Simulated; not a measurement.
# From Ag to Li

System: Ag (R-3m, 3 atoms in the cell).
Method of run 1: DFT PBE, scalar-relativistic, plane waves, PAW, no spin polarisation.
System of run 2: Li (R-3m, 3 atoms in the cell).

On run 1: The structure derives from a Materials Project entry. On run 2: The structure was made by swapping elements on the sites of another compound; it need not be a known phase. It belongs to a series of runs on one base structure; here: Ag -> Li on all its sites. Text and figures count atoms from 1; the logs count them from 0 in places.

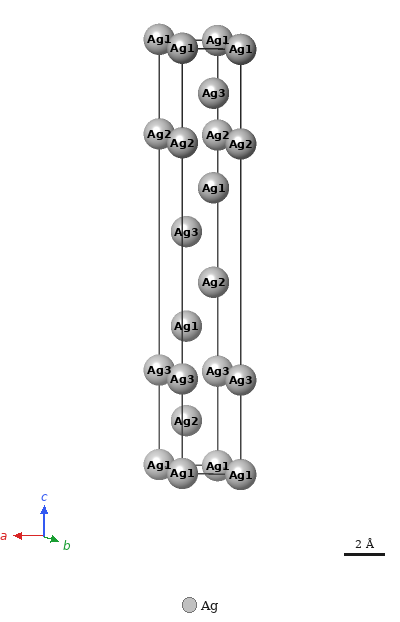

**Figure 1.** The structure (spheres-only view of the cell 3 times as large as that of the calculation, set on its symmetry axes, seen at an oblique angle; atoms are numbered from 1 in the order of the input).

**The input, run 1**
```yaml
crystal:
  lattice:
    - [1.4730471633, 0.8504641762, 7.20465]
    - [-1.4730471633, 0.8504641762, 7.20465]
    - [0.0, -1.7009283525, 7.20465]
  atoms:
    - { symbol: Ag, position: [0.0, 0.0, 0.0] }
    - { symbol: Ag, position: [0.777719, 0.777719, 0.777719] }
    - { symbol: Ag, position: [0.222281, 0.222281, 0.222281] }
basis:
  ecutwfc: 420
kpoints:
  mp_grid: { grid: [9, 9, 9] }
hamiltonian:
  xc: pbe
scf:
  occupations: { method: gaussian, width: 0.1 }
output:
  forces: true
  stress: true
  eigenvalues: true
```

Hardware: 1 thread of an Arm (aarch64) CPU, shared host.

**Output, shortened to warnings, some set-up lines, iterations and results (run 1)**
```
Basis set: ecut = 420 eV, 1057 PW (Γ), FFT grids on a1−a3, a2−a3, a3, exchange–correlation on 40×40×100 points (8 copies of the dense FFT grid, shifted against one another)
Symmetry: 12 space group operations
k-points: 85 of 729
Initial density: superposition of atomic densities (neutral atoms: chi_scale 0, normalization atom), corrected by the library's trained network
[...]
SCF iter   1: F=—  HF=-22771.680803 eV  |F-HF|=—  |Δ(HF+E_count)|=         —  Δρ=1.09e-3  dr2=2.78e-4  ethr=1.77e-3  ⟨swp⟩=5.5  Hψ=10143  notcnv=0  defer=33
SCF iter   2: F=—  HF=-22771.681978 eV  |F-HF|=—  |Δ(HF+E_count)|=   1.18e-3  Δρ=6.31e-4  dr2=1.16e-4  ethr=4.88e-7  ⟨swp⟩=2.8  Hψ=6293  notcnv=0  defer=35
SCF iter   3: F=—  HF=-22771.682129 eV  |F-HF|=—  |Δ(HF+E_count)|=   1.50e-4  Δρ=1.12e-4  dr2=1.95e-5  ethr=2.04e-7  ⟨swp⟩=2.0  Hψ=4174  notcnv=0  defer=35
SCF iter   4: F=—  HF=-22771.682119 eV  |F-HF|=—  |Δ(HF+E_count)|=   9.25e-6  Δρ=5.23e-5  dr2=4.24e-6  ethr=3.42e-8  ⟨swp⟩=2.3  Hψ=4160  notcnv=0  defer=35
SCF iter   5: F=—  HF=-22771.682119 eV  |F-HF|=—  |Δ(HF+E_count)|=   1.66e-7  Δρ=1.77e-5  dr2=4.60e-7  ethr=7.44e-9  ⟨swp⟩=2.1  Hψ=4267  notcnv=0  defer=35
SCF iter   6: F=-22771.682119 eV  HF=-22771.682119 eV  |F-HF|=1.68e-8  |Δ(HF+E_count)|=   3.89e-8  Δρ=8.51e-6  dr2=3.70e-8  ethr=1.75e-10  ⟨swp⟩=7.6  Hψ=11666  notcnv=0
SCF 1 converged in 6 iterations: F = -22771.682119 eV  dr2 = 3.70e-8
SCF converged after 6 iterations
Free energy (F): -22771.682119 eV
Harris-Foulkes:  -22771.682119 eV  (|F-HF|=1.68e-8)
Internal energy: -22771.677854 eV  (E = F + TS)
E sigma→0 (E₀):  -22771.679987 eV
Entropy (-TS):   -0.004265 eV (-1.422 meV/atom)
Fermi energy:    16.230870 eV
--- Per-component energies (eV) ---
  E_band       = -764.754361
  E_kinetic    = 1580.522901
  E_local      = -6847.768001  (includes V_loc(G=0)·N_el)
  E_nonlocal   = 240.252487
  E_hartree    = 3100.360550
  E_xc         = -553.905376
  E_vxc        = -703.722260  (∫ρ·V_xc dr)
  E_paw        = -11706.161508  (= ΣΔE_a)
  E_vpaw       = -1234.768018  (= ΣTr[D̂ρ^β])
  E_aug_tail   = 0.000972  (compensation charges beyond the density's cutoff)
  E_ewald      = -8584.979879
  E_smearing   = -0.004265  (= −TS)
  E_closure    = 0.000000  (closes the sum)
  Σ components = -22771.682119   (vs F -22771.682119, Δ=0.00e0)
--- Forces (eV/Å), atoms counted from 1 ---
  atom   1  Ag    -0.00000000     0.00000000    -0.00000000
  atom   2  Ag     0.00000000     0.00000000    -0.00202519
  atom   3  Ag     0.00000000    -0.00000000     0.00202519
  max |Σ_I F_I| component: 2.31e-18 eV/Å
--- Stress (GPa, compression-positive) ---
       -1.646410       0.000000       0.000000
       -0.000000      -1.646410      -0.000000
        0.000000      -0.000000       0.034629
  P = ⅓ Tr σ = -1.0861 GPa (-10.861 kbar)
```

The input of run 2 differs as follows (lines with − go, lines with + come):
```diff
-    - [1.4730471633, 0.8504641762, 7.20465]
-    - [-1.4730471633, 0.8504641762, 7.20465]
-    - [0.0, -1.7009283525, 7.20465]
+    - [1.349137854, 0.7789251032, 6.602664616]
+    - [-1.349137854, 0.7789251032, 6.602664616]
+    - [0.0, -1.5578502064, 6.602664616]
-    - { symbol: Ag, position: [0.0, 0.0, 0.0] }
-    - { symbol: Ag, position: [0.777719, 0.777719, 0.777719] }
-    - { symbol: Ag, position: [0.222281, 0.222281, 0.222281] }
+    - { symbol: Li, position: [0.0, 0.0, 0.0] }
+    - { symbol: Li, position: [0.7777073671, 0.7777073671, 0.7777073671] }
+    - { symbol: Li, position: [0.2222926329, 0.2222926329, 0.2222926329] }
```

What does this change do to the results?

The total energies belong to different systems, so their difference says nothing on which is more stable or more accurate. The pressure goes from −1.09 to 9.76 GPa. The volume per atom goes from 18.05 to 13.88 Å³. The number of SCF iterations is the same. The plane waves at Γ go from 1057 to 821.

**Output, shortened to warnings, some set-up lines, iterations and results (run 2)**
```
Basis set: ecut = 420 eV, 821 PW (Γ), FFT grids on a1−a3, a2−a3, a3, exchange–correlation on 40×40×96 points (8 copies of the dense FFT grid, shifted against one another)
Symmetry: 12 space group operations
k-points: 85 of 729
Initial density: superposition of atomic densities (neutral atoms: chi_scale 0, normalization atom), corrected by the library's trained network
[...]
SCF iter   1: F=—  HF=-613.630189 eV  |F-HF|=—  |Δ(HF+E_count)|=         —  Δρ=5.58e-4  dr2=1.91e-4  ethr=1.77e-3  ⟨swp⟩=4.1  Hψ=4388  notcnv=0
SCF iter   2: F=—  HF=-613.630171 eV  |F-HF|=—  |Δ(HF+E_count)|=   1.76e-5  Δρ=3.63e-4  dr2=8.33e-5  ethr=2.13e-6  ⟨swp⟩=1.8  Hψ=1539  notcnv=0
SCF iter   3: F=—  HF=-613.630174 eV  |F-HF|=—  |Δ(HF+E_count)|=   3.28e-6  Δρ=3.17e-5  dr2=9.67e-7  ethr=9.26e-7  ⟨swp⟩=1.0  Hψ=743  notcnv=0
SCF iter   4: F=—  HF=-613.630175 eV  |F-HF|=—  |Δ(HF+E_count)|=   5.02e-7  Δρ=2.03e-5  dr2=1.54e-6  ethr=1.07e-8  ⟨swp⟩=1.7  Hψ=836  notcnv=0
SCF iter   5: F=-613.630175 eV  HF=-613.630175 eV  |F-HF|=2.43e-8  |Δ(HF+E_count)|=   2.59e-7  Δρ=3.86e-6  dr2=3.63e-8  ethr=1.07e-8  ⟨swp⟩=1.1  Hψ=751  notcnv=0
SCF iter   6: F=-613.630175 eV  HF=-613.630175 eV  |F-HF|=1.01e-10  |Δ(HF+E_count)|=  3.27e-10  Δρ=5.73e-7  dr2=2.27e-10  ethr=4.04e-10  ⟨swp⟩=2.5  Hψ=2490  notcnv=0
SCF 1 converged in 6 iterations: F = -613.630175 eV  dr2 = 2.27e-10
SCF converged after 6 iterations
Free energy (F): -613.630175 eV
Harris-Foulkes:  -613.630175 eV  (|F-HF|=1.01e-10)
Internal energy: -613.622365 eV  (E = F + TS)
E sigma→0 (E₀):  -613.626270 eV
Entropy (-TS):   -0.007809 eV (-2.603 meV/atom)
Fermi energy:    2.512755 eV
--- Per-component energies (eV) ---
  E_band       = -257.805183
  E_kinetic    = 68.273128
  E_local      = -359.958418  (includes V_loc(G=0)·N_el)
  E_nonlocal   = -99.090035
  E_hartree    = 106.139039
  E_xc         = -32.141461
  E_vxc        = -41.458364  (∫ρ·V_xc dr)
  E_paw        = -63.205225  (= ΣΔE_a)
  E_vpaw       = -37.849617  (= ΣTr[D̂ρ^β])
  E_aug_tail   = 0.000010  (compensation charges beyond the density's cutoff)
  E_ewald      = -233.639403
  E_smearing   = -0.007809  (= −TS)
  E_closure    = -0.000000  (closes the sum)
  Σ components = -613.630175   (vs F -613.630175, Δ=0.00e0)
--- Forces (eV/Å), atoms counted from 1 ---
  atom   1  Li     0.00000000     0.00000000    -0.00000000
  atom   2  Li     0.00000000    -0.00000000     0.00238985
  atom   3  Li     0.00000000     0.00000000    -0.00238985
  max |Σ_I F_I| component: 3.60e-33 eV/Å
--- Stress (GPa, compression-positive) ---
        9.114661      -0.000000      -0.000000
       -0.000000       9.114661       0.000000
       -0.000000       0.000000      11.055743
  P = ⅓ Tr σ = 9.7617 GPa (97.617 kbar)
```

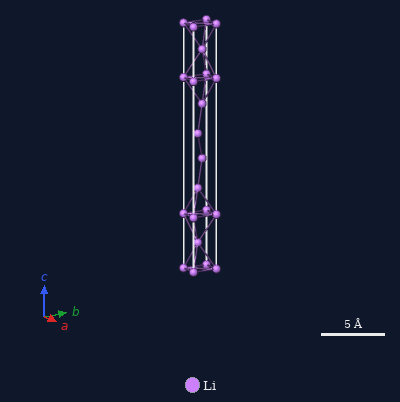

**Figure 2.** The input structure of run 2 (ball-and-stick view of the cell 3 times as large as that of the calculation, set on its symmetry axes, seen slightly off an axis).

**The two runs side by side**

| quantity | run 1 | run 2 |
| --- | --- | --- |
| outcome | converged | converged |
| free energy per atom (eV) | −7590.5607 | −204.5434 |
| energy per atom, smearing taken to zero (eV) | −7590.5600 | −204.5421 |
| gap on the mesh (eV) | 0.00 | 0.00 |
| pressure (GPa) | −1.09 | 9.76 |
| volume per atom (Å³) | 18.05 | 13.88 |
| largest force (eV/Å) | 0.002 | 0.002 |
| SCF iterations | 6 | 6 |
| irreducible k-points | 85 | 85 |
| plane waves at Γ | 1057 | 821 |
| wall time (shared host) | 7.2 s | 1.9 s |

For run 2: The cell is under a pressure of 9.8 GPa at this level, so it is not at its volume of zero pressure.
